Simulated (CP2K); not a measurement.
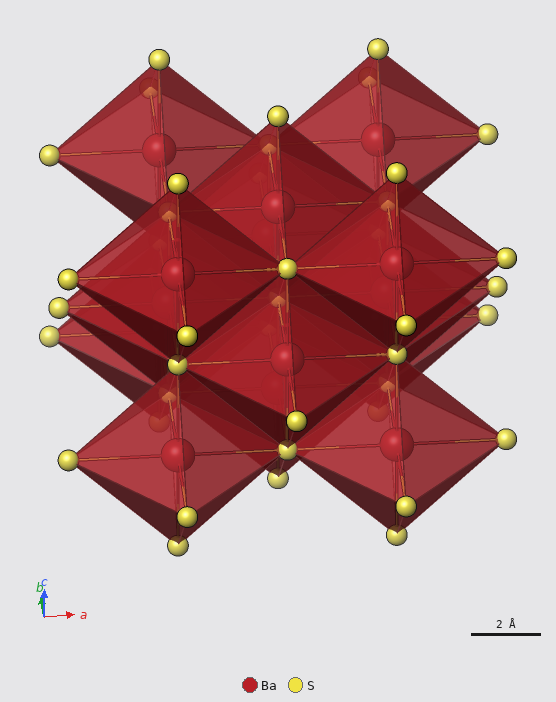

Figure 1. The structure as given in the input (polyhedral view of the cell 4 times as large as that of the calculation, set on its symmetry axes, seen at an oblique angle; polyhedra are completed across the faces of the cell).

BaS: single-point calculation

System: BaS (2 atoms in the cell).
Method: DFT, PBE, Gaussian and plane waves, basis DZVP-MOLOPT-SR-GTH, GTH potentials (CP2K 2026.2).

The structure derives from an entry of the Crystallography Open Database. The geometry comes from this level: r2SCAN.

## What the program printed
```
CP2K| version string:                                       CP2K version 2026.2
 CP2K|            td4 dftd4_v4_2 s_dftd3 mctc-lib tblite sirius libvori libbqb l
 CP2K|            libvdwxc hdf5 trexio greenx
 CP2K| Input file name                                                   run.inp

 GLOBAL| Force Environment number                                              1
 GLOBAL| Cholesky decomposition library                                ScaLAPACK
 GLOBAL| Direct generalized diagonalization requested                          F
 GLOBAL| Matrix multiplication library                                 ScaLAPACK

 GENERATE|  Preliminary Number of Bonds generated:                             0
 GENERATE|  Achieved consistency in connectivity generation.

 *******************************************************************************
 *******************************************************************************
 **                                                                           **
 **     #####                         ##              ##                      **
 **    ##   ##            ##          ##              ##                      **
 **   ##     ##                       ##            ######                    **
 **   ##     ##  ##   ##  ##   #####  ##  ##   ####   ##    #####    #####    **
 **   ##     ##  ##   ##  ##  ##      ## ##   ##      ##   ##   ##  ##   ##   **
 **   ##  ## ##  ##   ##  ##  ##      ####     ###    ##   ######   ######    **
 **    ##  ###   ##   ##  ##  ##      ## ##      ##   ##   ##       ##        **
 **     #######   #####   ##   #####  ##  ##  ####    ##    #####   ##        **
 **           ##                                                    ##        **
 **                                                                           **
 **                                                ... make the atoms dance   **
 **                                                                           **
 **                      J. Chem. Phys. 152, 194103 (2020)                    **
 **                                                                           **
 *******************************************************************************

 TOTAL NUMBERS AND MAXIMUM NUMBERS

  Total number of            - Atomic kinds:                                   2
                             - Atoms:                                          2
                             - Shell sets:                                     2
                             - Shells:                                        11
                             - Primitive Cartesian functions:                 10
                             - Cartesian basis functions:                     29
                             - Spherical basis functions:                     27

  Maximum angular momentum of- Orbital basis functions:                        2
                             - Local part of the GTH pseudopotential:          2
                             - Non-local part of the GTH pseudopotential:      3

 SCF PARAMETERS         Density guess:                                    ATOMIC
                        --------------------------------------------------------
                        max_scf:                                              80
                        max_scf_history:                                       0
                        max_diis:                                              4
                        --------------------------------------------------------
                        eps_scf:                                        1.00E-06
                        eps_scf_history:                                0.00E+00
                        eps_diis:                                       1.00E-01
                        eps_eigval:                                     1.00E-05
                        --------------------------------------------------------
                        level_shift [a.u.]:                             0.000000
                        added MOs                                         8    0
                        --------------------------------------------------------
                        Mixing method:                            BROYDEN_MIXING
                                                charge density mixing in g-space
                        --------------------------------------------------------
                        Smear method:                                FERMI_DIRAC
                        Electronic temperature [K]:                        232.0
                        Electronic temperature [a.u.]:                  7.35E-04
                        Accuracy threshold:                             1.00E-10
                        --------------------------------------------------------
                        No outer SCF

 Extrapolation method: initial_guess

 Number of electrons:                                                         16
 Number of occupied orbitals:                                                  8
 Number of molecular orbitals:                                                16

 Number of orbital functions:                                                 27
 Number of independent orbital functions:                                     27

 SCF WAVEFUNCTION OPTIMIZATION

  ------------------------------------------------------------------------------
     1 NoMix/Diag. 0.30E+00    1.2     1.84379089       -35.9563891011 -3.60E+01
     2 Broy./Diag. 0.30E+00    1.6     0.08933603       -35.4473285548  5.09E-01
     3 Broy./Diag. 0.30E+00    1.7     0.06638899       -35.7204477935 -2.73E-01
     4 Broy./Diag. 0.30E+00    1.7     0.01076125       -35.8274443911 -1.07E-01
     5 Broy./Diag. 0.30E+00    1.7     0.00589418       -35.8249279681  2.52E-03
     6 Broy./Diag. 0.30E+00    1.5     0.00042735       -35.8378670943 -1.29E-02
     7 Broy./Diag. 0.30E+00    1.4     0.00025708       -35.8381876001 -3.21E-04
     8 Broy./Diag. 0.30E+00    1.4     0.00001204       -35.8375993754  5.88E-04
     9 Broy./Diag. 0.30E+00    1.5     0.00001480       -35.8376268109 -2.74E-05
    10 Broy./Diag. 0.30E+00    1.5     0.00000023       -35.8376400398 -1.32E-05

  *** SCF run converged in    10 steps ***

  Electronic density on regular grids:        -16.0000000002       -0.0000000002
  Core density on regular grids:               15.9999999980       -0.0000000020
  Total charge density on r-space grids:       -0.0000000021
  Total charge density g-space grids:          -0.0000000021

  Overlap energy of the core charge distribution:               0.00000000000000
  Self energy of the core charge distribution:                -76.41932983504002
  Core Hamiltonian energy:                                     15.70462652623444
  Hartree energy:                                              30.92698559037243
  Exchange-correlation energy:                                 -6.04992232140113
  Electronic entropic energy:                                  -0.00000000000000
  Fermi energy:                                                 0.18485100337115

  Total energy:                                               -35.83764003983428
  Total energy (extrapolated to T->0):                        -35.83764003983428

 KPOINTS| Band Structure Calculation
 KPOINTS| Number of k-point sets                                              14
 KPOINTS| Number of added MOs/bands                                            6
 KPOINTS| Number of k-points in set    1                                       1
 KPOINTS| In units of b-vector [2pi/Bohr]
 KPOINTS| Special point     1 not specifi     0.000000     0.000000     0.000000
 KPOINTS| Time for k-point line                                            0.014
 KPOINTS| Number of k-points in set    2                                       1
 KPOINTS| In units of b-vector [2pi/Bohr]
 KPOINTS| Special point     1 not specifi     0.500000     0.000000     0.500000
 KPOINTS| Time for k-point line                                            0.022
 KPOINTS| Number of k-points in set    3                                       1
 KPOINTS| In units of b-vector [2pi/Bohr]
 KPOINTS| Special point     1 not specifi     0.625000     0.250000     0.625000
 KPOINTS| Time for k-point line                                            0.016
 KPOINTS| Number of k-points in set    4                                       1
 KPOINTS| In units of b-vector [2pi/Bohr]
 KPOINTS| Special point     1 not specifi     0.375000     0.375000     0.750000
 KPOINTS| Time for k-point line                                            0.014
 KPOINTS| Number of k-points in set    5                                       1
 KPOINTS| In units of b-vector [2pi/Bohr]
 KPOINTS| Special point     1 not specifi     0.500000     0.500000     0.500000
 KPOINTS| Time for k-point line                                            0.014
 KPOINTS| Number of k-points in set    6                                       1
 KPOINTS| In units of b-vector [2pi/Bohr]
 KPOINTS| Special point     1 not specifi     0.500000     0.250000     0.750000
 KPOINTS| Time for k-point line                                            0.027
 KPOINTS| Number of k-points in set    7                                       1
 KPOINTS| In units of b-vector [2pi/Bohr]
 KPOINTS| Special point     1 not specifi     0.000000     0.500000     0.500000
 KPOINTS| Time for k-point line                                            0.015
 KPOINTS| Number of k-points in set    8                                       1
 KPOINTS| In units of b-vector [2pi/Bohr]
 KPOINTS| Special point     1 not specifi     0.250000     0.000000     0.000000
 KPOINTS| Time for k-point line                                            0.010
 KPOINTS| Number of k-points in set    9                                       1
 KPOINTS| In units of b-vector [2pi/Bohr]
 KPOINTS| Special point     1 not specifi     0.000000     0.250000     0.000000
 KPOINTS| Time for k-point line                                            0.016
 KPOINTS| Number of k-points in set   10                                       1
 KPOINTS| In units of b-vector [2pi/Bohr]
 KPOINTS| Special point     1 not specifi     0.000000     0.000000     0.250000
 KPOINTS| Time for k-point line                                            0.011
 KPOINTS| Number of k-points in set   11                                       1
 KPOINTS| In units of b-vector [2pi/Bohr]
 KPOINTS| Special point     1 not specifi     0.250000     0.250000     0.000000
 KPOINTS| Time for k-point line                                            0.012
 KPOINTS| Number of k-points in set   12                                       1
 KPOINTS| In units of b-vector [2pi/Bohr]
 KPOINTS| Special point     1 not specifi     0.250000     0.000000     0.250000
 KPOINTS| Time for k-point line                                            0.012
 KPOINTS| Number of k-points in set   13                                       1
 KPOINTS| In units of b-vector [2pi/Bohr]
 KPOINTS| Special point     1 not specifi     0.000000     0.250000     0.250000
 KPOINTS| Time for k-point line                                            0.016
 KPOINTS| Number of k-points in set   14                                       1
 KPOINTS| In units of b-vector [2pi/Bohr]
 KPOINTS| Special point     1 not specifi     0.250000     0.250000     0.250000
 KPOINTS| Time for k-point line                                            0.021

 ENERGY| Total FORCE_EVAL ( QS ) energy [hartree]            -35.837634732543592

 FORCES| Atomic forces [hartree/bohr]
 FORCES|   Atom     x               y               z               |f|
 FORCES|      1 -3.11010879E-14 -2.60612870E-14  4.99937680E-15   4.08835189E-14
 FORCES|      2  8.38484427E-15 -4.31958941E-15  5.98946869E-15   1.11731017E-14
 FORCES| Sum    -2.27162436E-14 -3.03808764E-14  1.09888455E-14
 FORCES| Total atomic force                                       3.94940514E-14

 STRESS| Analytical stress tensor [bar]
 STRESS|                        x                   y                   z
 STRESS|      x        1.09596756908E+04  -3.35844312138E+00  -2.37477961756E+00
 STRESS|      y       -3.35844312138E+00   1.09609711017E+04  -1.44763591178E+00
 STRESS|      z       -2.37477961756E+00  -1.44763591178E+00   1.09618819671E+04
 STRESS| 1/3 Trace                                             1.09608429199E+04
 STRESS| Determinant                                           1.31683629609E+12

 STRESS| Eigenvectors and eigenvalues of the analytical stress tensor [bar]
 STRESS|                        1                   2                   3
 STRESS| Eigenvalues   1.09556776927E+04   1.09629418740E+04   1.09639091929E+04
 STRESS|      x           0.717071183671     -0.031141622445     -0.696303896945
 STRESS|      y           0.566138511963     -0.556703140307      0.607921704534
 STRESS|      z           0.406566234236      0.830127588340      0.381565307982
```

The run was set up as follows.

## The input
```
&GLOBAL
 PROJECT run
 RUN_TYPE ENERGY_FORCE
 PRINT_LEVEL LOW
&END GLOBAL
&FORCE_EVAL
 METHOD QS
 STRESS_TENSOR ANALYTICAL
 &DFT
  BASIS_SET_FILE_NAME BASIS_MOLOPT
  POTENTIAL_FILE_NAME GTH_POTENTIALS
  &QS
   EXTRAPOLATION USE_GUESS
  &END QS
  &MGRID
   CUTOFF 280
   REL_CUTOFF 50
  &END MGRID
  &XC
   &XC_FUNCTIONAL PBE
   &END XC_FUNCTIONAL
  &END XC
  &KPOINTS
   SCHEME MONKHORST-PACK 5 5 5
   SYMMETRY F
   FULL_GRID F
  &END KPOINTS
  &SCF
   ADDED_MOS 8
   EPS_SCF 1e-6
   MAX_SCF 80
   &DIAGONALIZATION
   &END DIAGONALIZATION
   &MIXING
    METHOD BROYDEN_MIXING
    ALPHA 0.3
   &END MIXING
   &SMEAR
    METHOD FERMI_DIRAC
    ELECTRONIC_TEMPERATURE [K] 232
   &END SMEAR
   &PRINT
    &ITERATION_INFO
    &END ITERATION_INFO
   &END PRINT
  &END SCF
  &PRINT
   &BAND_STRUCTURE
    FILE_NAME bands.bs
    ADDED_MOS 6
    &KPOINT_SET
     UNITS B_VECTOR
     SPECIAL_POINT 0.00000000 0.00000000 0.00000000
     NPOINTS 0
    &END KPOINT_SET
    &KPOINT_SET
     UNITS B_VECTOR
     SPECIAL_POINT 0.50000000 0.00000000 0.50000000
     NPOINTS 0
    &END KPOINT_SET
    &KPOINT_SET
     UNITS B_VECTOR
     SPECIAL_POINT 0.62500000 0.25000000 0.62500000
     NPOINTS 0
    &END KPOINT_SET
    &KPOINT_SET
     UNITS B_VECTOR
     SPECIAL_POINT 0.37500000 0.37500000 0.75000000
     NPOINTS 0
    &END KPOINT_SET
    &KPOINT_SET
     UNITS B_VECTOR
     SPECIAL_POINT 0.50000000 0.50000000 0.50000000
     NPOINTS 0
    &END KPOINT_SET
    &KPOINT_SET
     UNITS B_VECTOR
     SPECIAL_POINT 0.50000000 0.25000000 0.75000000
     NPOINTS 0
    &END KPOINT_SET
    &KPOINT_SET
     UNITS B_VECTOR
     SPECIAL_POINT 0.00000000 0.50000000 0.50000000
     NPOINTS 0
    &END KPOINT_SET
    &KPOINT_SET
     UNITS B_VECTOR
     SPECIAL_POINT 0.25000000 0.00000000 0.00000000
     NPOINTS 0
    &END KPOINT_SET
    &KPOINT_SET
     UNITS B_VECTOR
     SPECIAL_POINT 0.00000000 0.25000000 0.00000000
     NPOINTS 0
    &END KPOINT_SET
    &KPOINT_SET
     UNITS B_VECTOR
     SPECIAL_POINT 0.00000000 0.00000000 0.25000000
     NPOINTS 0
    &END KPOINT_SET
    &KPOINT_SET
     UNITS B_VECTOR
     SPECIAL_POINT 0.25000000 0.25000000 0.00000000
     NPOINTS 0
    &END KPOINT_SET
    &KPOINT_SET
     UNITS B_VECTOR
     SPECIAL_POINT 0.25000000 0.00000000 0.25000000
     NPOINTS 0
    &END KPOINT_SET
    &KPOINT_SET
     UNITS B_VECTOR
     SPECIAL_POINT 0.00000000 0.25000000 0.25000000
     NPOINTS 0
    &END KPOINT_SET
    &KPOINT_SET
     UNITS B_VECTOR
     SPECIAL_POINT 0.25000000 0.25000000 0.25000000
     NPOINTS 0
    &END KPOINT_SET
   &END BAND_STRUCTURE
  &END PRINT
 &END DFT
 &SUBSYS
  &CELL
   A 4.54232658 0.00000000 0.00000000
   B 2.27116329 3.93377021 0.00000000
   C 2.27116329 1.31125674 3.70879412
  &END CELL
  &COORD
   SCALED
   Ba -0.00000000 0.00000000 0.00000000
   S 0.50000000 0.50000000 0.50000000
  &END COORD
  &KIND Ba
   BASIS_SET DZVP-MOLOPT-SR-GTH
   POTENTIAL GTH-PBE
  &END KIND
  &KIND S
   BASIS_SET DZVP-MOLOPT-SR-GTH
   POTENTIAL GTH-PBE
  &END KIND
 &END SUBSYS
 &PRINT
  &STRESS_TENSOR
  &END STRESS_TENSOR
  &FORCES
  &END FORCES
 &END PRINT
&END FORCE_EVAL
```

Run as:
```bash
cp2k.psmp -i run.inp
```

## Key numbers

- outcome: converged
- space group (tolerance 0.01 Å): Fm-3m (225)
- electrons treated: 16
- free energy: −975.1917 eV
- band gap: 2.75 eV
- pressure: 1.10 GPa
- largest force (length of the vector): under 0.001 eV/Å
- hardware: 2 threads of Intel Xeon @ 2.50GHz (Skylake/Cascade Lake), 189 GiB of memory available, shared host
- wall time: 21 s (CPU time 37 s)
- peak memory: 0.27 GiB
